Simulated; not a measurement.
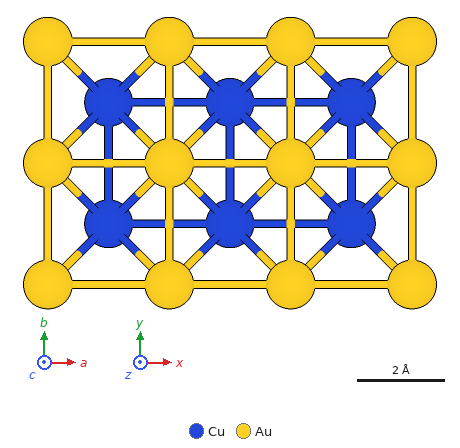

A scan of a crystal of CuAu (P4/mmm): the cell is strained equally along x and y and separately along z, with the atoms kept at their fractional coordinates. x, y and z are the Cartesian axes of the input. The picture shows the reference cell. The picture is a ball-and-stick view of the cell of the calculation, repeated 3 × 2 × 2 with one cell outlined, seen along the c axis.

The calculation used DFT PBEsol, scalar-relativistic, plane waves, PAW. Set-up: plane-wave cutoff 420 eV; k-point mesh 18 × 18 × 14; occupations gaussian; smearing width 0.15 eV; no spin polarisation. Energies (free energies at the smearing named) are counted from the cell as listed in its source, which wasn't relaxed.

Input file:
```yaml
crystal:
  lattice:
    - [2.8, 0.0, 0.0]
    - [0.0, 2.8, 0.0]
    - [0.0, 0.0, 3.67]
  atoms:
    - { symbol: Cu, position: [0.5, 0.5, 0.5] }
    - { symbol: Au, position: [0.0, 0.0, 0.0] }
basis:
  ecutwfc: 420
kpoints:
  mp_grid: { grid: [18, 18, 14] }
hamiltonian:
  xc: pbesol
scf:
  occupations: { method: gaussian, width: 0.15 }
output:
  forces: true
  stress: true
  eigenvalues: true
  write_density: true
  write_potential: true
  elf: true
  volumetric_format: npy
```

Run as
```bash
dft run input.yaml --threads 1 --pin off --max-ram 2560MiB --backend cpu --events-out ev --progress --plain --runs-dir out
```

Q: Give the energy at each point on a grid with rows −0.030, −0.015, 0.000, 0.015, 0.030 and columns −0.030, −0.015, 0.000, 0.015, 0.030 (strain along x and y; strain along z).

A: Rows: strain along x and y; columns: strain along z; values in meV/atom.

|  | −0.030 | −0.015 | 0.000 | 0.015 | 0.030 |
| --- | --- | --- | --- | --- | --- |
| −0.030 | 52.1 | 34.5 | 22.0 | 14.3 | 10.9 |
| −0.015 | 17.6 | 8.0 | 2.8 | 1.6 | 4.3 |
| 0.000 | 0.8 | −1.5 | 0.0 | 4.9 | 13.2 |
| 0.015 | −0.5 | 3.6 | 11.0 | 21.5 | 34.8 |
| 0.030 | 11.4 | 21.2 | 33.9 | 49.3 | 67.2 |

In pairs of (strain along x and y; strain along z): the lowest computed point lies at (0.000, −0.015) (−1.5 meV/atom), the highest at (0.030, 0.030) (67.2 meV/atom). The valley is tilted: raising the in-plane strain is made harder by raising the strain along z. Over the ranges scanned the energy rises more along the first axis, the in-plane strain. The pressure runs from −13.1 GPa at (0.030, 0.030) to 17.0 GPa at (−0.030, −0.030).

As a map, interpolated between the computed points (dots):

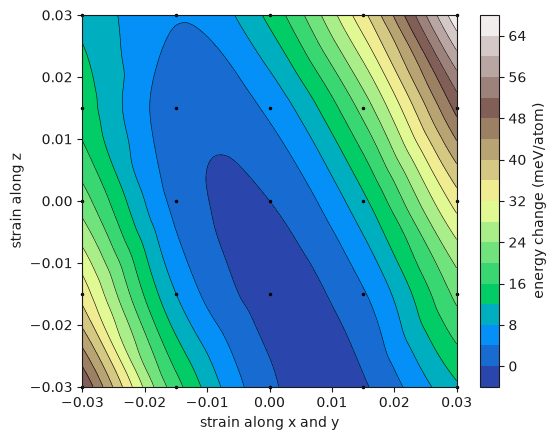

Time and hardware: 25 of the runs behind this (PBEsol single point; inputs of 2 atoms) needed 9.6 to 17 s of wall time each (median 13 s), on one thread of Arm Neoverse V2. The hosts were shared with other jobs. The program was a development build.
